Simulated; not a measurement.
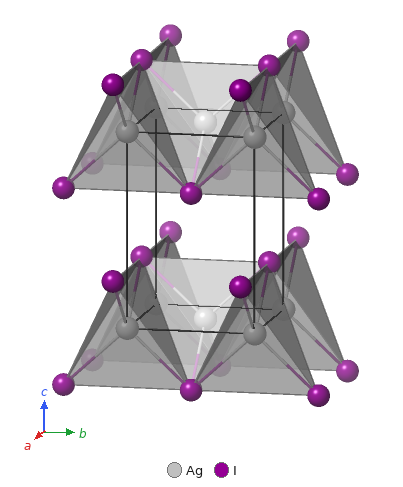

We look at a polyhedral model of the crystal slightly off an axis. Lines trace the edges of the conventional unit cell. A few atoms beyond the faces are included. Cell: a = 4.338 Å, b = 4.338 Å, c = 6.647 Å, α = 90.00°, β = 90.00°, γ = 90.00°.

- The structure is one of AgI.
- The symmetry is that of P4/nmm (No. 129), on a primitive tetragonal lattice.
- In the cell are 2 Ag, 2 I, which makes 2 formula units.
- The polyhedra are AgI4 tetrahedra; they share corners and edges.
- Each Ag atom is coordinated by four I in a distorted tetrahedral arrangement at about 2.9 Å. Each I atom has four Ag at about 2.9 Å around it. Some metal-metal contacts may not be counted.
- The contacts within bonding distance build AgI layers parallel to (001).

The structure comes from a structure listed in the Materials Project. The cell was then strained or its atoms displaced on purpose. It was run through an electronic-structure code as a DFT input.

At this level of theory the cell isn't at rest (forces up to 0.8 eV/Å), so its distances can differ from those at equilibrium, the more so the softer the solid.

Timing: the PBEsol single point behind this (4 atoms in its input) took 26 s (wall time) on one thread (processor not recorded). Launch command: `dft run input.yaml --threads 1 --pin off --max-ram 1331MiB --backend cpu --events-out ev --progress --plain --runs-dir out`. The program was a development build.
